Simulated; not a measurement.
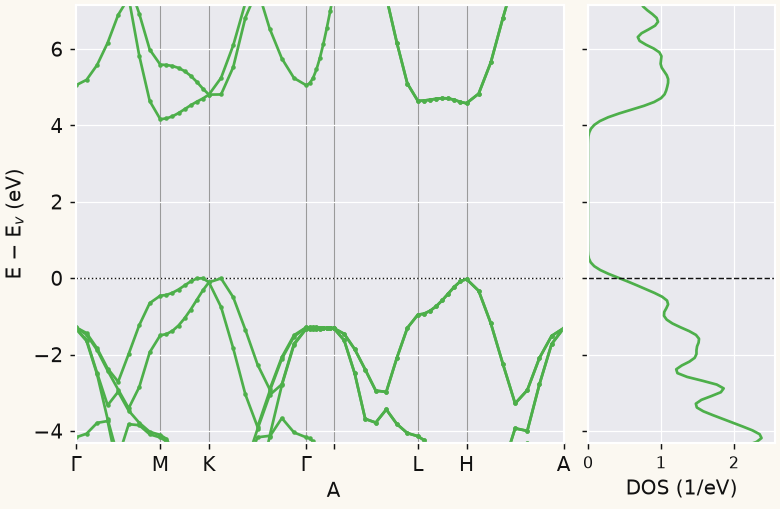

Band structure and density of states. Energies are counted from the top of the valence band. The path runs straight from each named point to the next. The DOS curve is built from the levels of the k mesh with Gaussians 0.55 eV wide, which also blur the band edges; ripples of that width can come from the mesh.

**What lattice type does the k path imply?**

A hexagonal (primitive) lattice: the path Γ–M–K–Γ–A–L–H–A runs through the special points of its Brillouin zone.

System: layered hexagonal BN, space group P6_3/mmc (No. 194), 4 atoms in the cell.

```xyz
4
Lattice="2.4982 0.0000 0.0000 -1.2491 2.1635 0.0000 0.0000 0.0000 6.6357" Properties=species:S:1:pos:R:3 pbc="T T T"
N     1.2491    0.7212    1.6589
N     0.0000    1.4424    4.9768
B     1.2491    0.7212    4.9768
B     0.0000    1.4424    1.6589
```

PBEsol, all-electron LAPW, non-relativistic, no spin polarisation, no spin-orbit coupling, 12×12×4 k mesh, Fermi-Dirac smearing of 0.05 eV.

**Is there a gap? Give its size, its kind and where the band edges lie.**

An insulator. The gap along this path is 4.17 eV and indirect, from the valence-band top between M and K to the conduction-band bottom at M; the smallest direct gap is 4.60 eV, at H. At H the top valence band lies only 0.02 eV lower.

**What are the direct gaps at K, M and H?**

The direct gaps are 4.92 eV at K, 4.62 eV at M and 4.60 eV at H.

LDA, GGA and most meta-GGA functionals understate gaps.

Timing: the PBEsol band structure behind this (4 atoms in its input) needed 11 s of wall time on 2 threads of Arm Neoverse V2, with a peak memory of 0.38 GiB. The command was `dft run input.yaml --threads 2 --pin off --max-ram 8192MiB --backend cpu --events-out ev --progress --plain --runs-dir out`. The host was shared, and the program was a development build.
